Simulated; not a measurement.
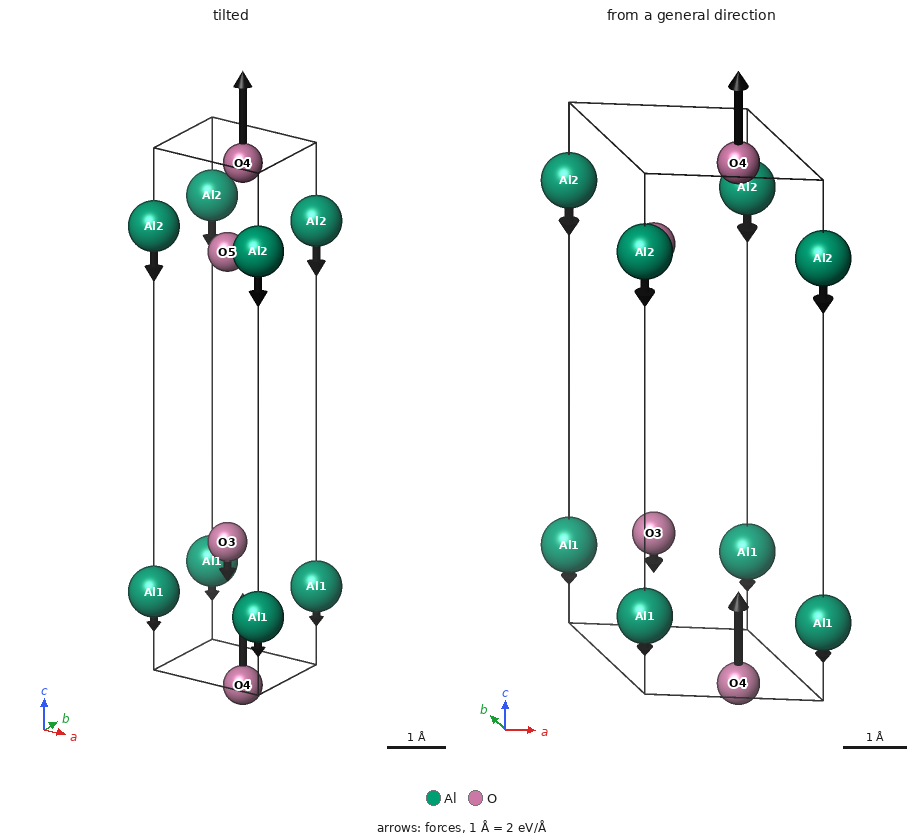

We look at a spheres-only model of the crystal slightly off an axis and from a general direction. The wireframe shows the simulation cell. The arrows are the computed forces on the atoms.

System: Al2O3. Computational set-up: unnamed code, DFT r2SCAN, scalar-relativistic, plane waves, PAW, plane waves to 500 eV, the zone sampled with 12×12×4 points, Gaussian smearing of 0.05 eV, no spin polarisation.

> Are the atoms in equilibrium?

No. The atoms still feel forces of up to about 2.6 eV/Å, far above a usual threshold of 0.01 to 0.03 eV/Å.

> Which atom feels the largest force?

O4, about 2.6 eV/Å.

Provenance: a structure listed in the Materials Project. The cell was then strained or its atoms displaced on purpose. A calculation with the program used it as input.

The r2SCAN single point behind this (5 atoms in its input) needed 9.2 s of wall time on one thread of Intel Xeon 6975P-C (Granite Rapids), with a peak memory of 0.6 GiB. The host was shared with other jobs. The program was a development build.
